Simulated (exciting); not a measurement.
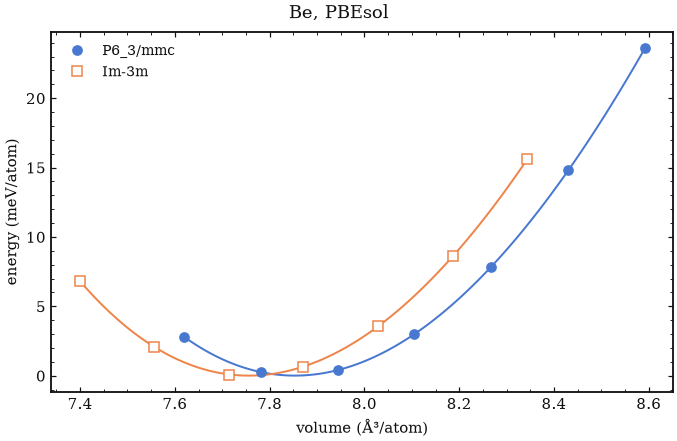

How it was computed, with exciting sodium: all-electron LAPW DFT, no spin polarisation; energies at scaled volumes of the given cell, shape and fractions fixed, counted from the fit's minimum, third-order Birch-Murnaghan fit. Level: PBEsol.

- occupations: Fermi–Dirac
- smearing width: 0.05 eV
- potentials: all electron LAPW+lo, shipped species files

**Figure.** Energy against volume, with one curve for each structure, for Be. Each energy curve has its own zero, so the curves don't rank the structures.

Settings that differ: P6_3/mmc: k mesh 13×13×8; Im-3m: k mesh 15×15×15.

The fitted equilibrium volumes, smallest first, are Im-3m 7.756, P6_3/mmc 7.853 Å³/atom. The fitted bulk moduli, smallest first, are P6_3/mmc 123.6, Im-3m 124.7 GPa.

Keep in mind: the atomic fractions, and in a volume scan the shape, are frozen while scaling, which makes layered, chain and framework solids too stiff.

Cost: 14 of the runs behind this (PBEsol equation of state) needed 13 s to 1.7 min of wall time each (median 44 s), on one thread of Arm Neoverse V2. Launch command: `OMP_NUM_THREADS=1 exciting_smp`. The hosts were shared with other jobs, which can slow a run.
